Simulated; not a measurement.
A series of calculations on Au

**1. Vibrations**

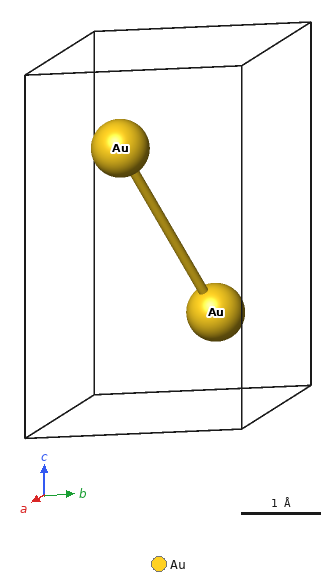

Normal modes of a crystal of Au, space group P6₃/mmc (No. 194), at the zone centre. A ball-and-stick model of the conventional cell, seen slightly off an axis. Lengths and directions refer to the drawn axes.

These are results of DFT LDA, scalar-relativistic, plane waves, PAW, not measurements. Settings: plane-wave cutoff 420 eV; k-point mesh 18 × 18 × 10; occupations fermi dirac; smearing width 0.15 eV; no spin polarisation.

The frequencies depend somewhat on the k-mesh and the smearing.

Q: List the optical modes.

A: The calculation's cell holds 2 atoms, so there are 3 optical modes, in 2 levels. The optical modes span E₂g + B₁g. No level is unstable.

```csv
level,symmetry,frequency (cm⁻¹),activity
1,E₂g,40,Raman-active
2,B₁g,152,silent
```

The modes drawn as arrows (one member of each degenerate set):

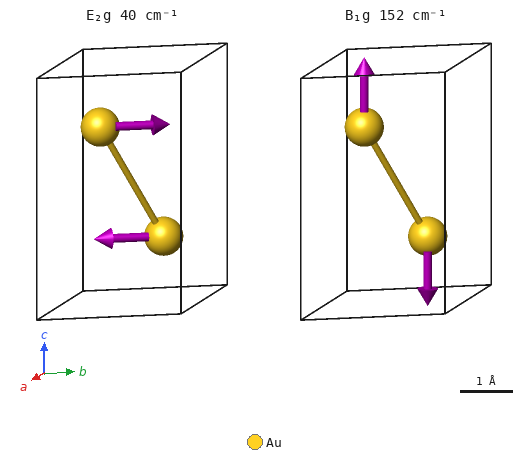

**2. Vibrations**

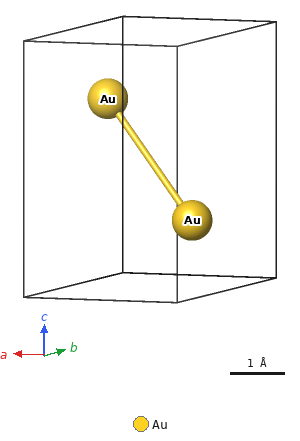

Lattice vibrations of solid Au, space group P6₃/mmc (No. 194), at the zone centre. Style: ball-and-stick. Shown: the conventional cell, from a free direction. Lengths and directions refer to the drawn axes.

The calculation used an electronic-structure code, DFT r2SCAN, scalar-relativistic, plane waves, PAW. Settings: plane-wave cutoff 500 eV; k-point mesh 18 × 18 × 10; occupations fermi dirac; smearing width 0.15 eV; no spin polarisation.

The frequencies depend somewhat on the k-mesh and the smearing.

> List the optical modes.

The calculation's cell holds 2 atoms, so there are 3 optical modes, in 2 levels. The optical modes span E₂g + B₁g. No level is unstable.

```json
{"level": "1", "symmetry": "E₂g", "frequency (cm⁻¹)": "34", "activity": "Raman-active"}
{"level": "2", "symmetry": "B₁g", "frequency (cm⁻¹)": "135", "activity": "silent"}
```

The displacement patterns (one member of each degenerate set):

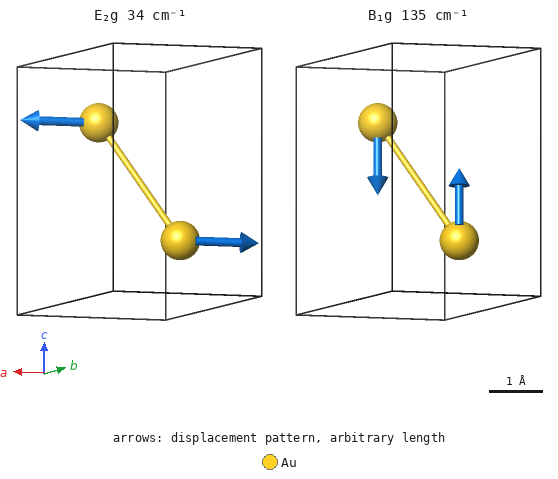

**3. One mode**

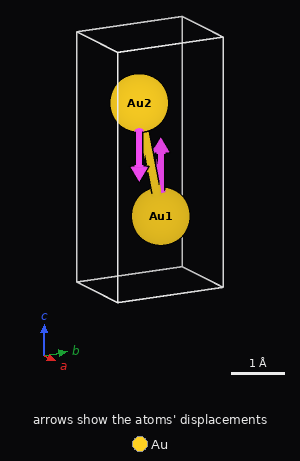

One vibrational mode of crystalline Au at the zone centre. The pink arrows give the relative displacements of the atoms. Style: ball-and-stick. Shown: the conventional cell, slightly off an axis. Lengths and directions refer to the drawn axes.

Method: DFT PBEsol, scalar-relativistic, plane waves, PAW.

Input
```yaml
crystal:
  lattice:
    - [1.4315960079, -2.479802906, 0.0]
    - [1.4315960079, 2.479802906, 0.0]
    - [0.0, 0.0, 4.7992903298]
  atoms:
    - { symbol: Au, position: [0.6666472852, 0.3333527148, 0.25] }
    - { symbol: Au, position: [0.3333527148, 0.6666472852, 0.75] }
basis:
  ecutwfc: 420
kpoints:
  mp_grid: { grid: [18, 18, 10] }
hamiltonian:
  xc: pbesol
scf:
  occupations: { method: fermi_dirac, width: 0.15 }
output:
  eigenvalues: true
phonons:
  method: dfpt
  eigenvectors: true
```

Launched with:
```bash
dft run input.yaml --threads 1 --pin off --max-ram 3072MiB --backend cpu --events-out ev --progress --plain --runs-dir out
```

The frequencies depend somewhat on the k-mesh and the smearing.

Question: Describe the mode and give its frequency.

Answer: This is the B₁g mode at 146 cm⁻¹, the highest optical level, silent by symmetry (neither infrared- nor Raman-active). All motion is along c; atoms of one kind move against one another, with no net shift of their sublattice.

Wall-clock times: PBEsol phonon run, 73 s on one thread of Intel Xeon 6975P-C (Granite Rapids); LDA phonon run, 97 s on one thread of Arm Neoverse V2; r2SCAN phonon run, 16 min on one thread of Intel Xeon 6975P-C (Granite Rapids). Each time covers all that its run computed. The hosts were shared, so the times are rough. The program was a development build.
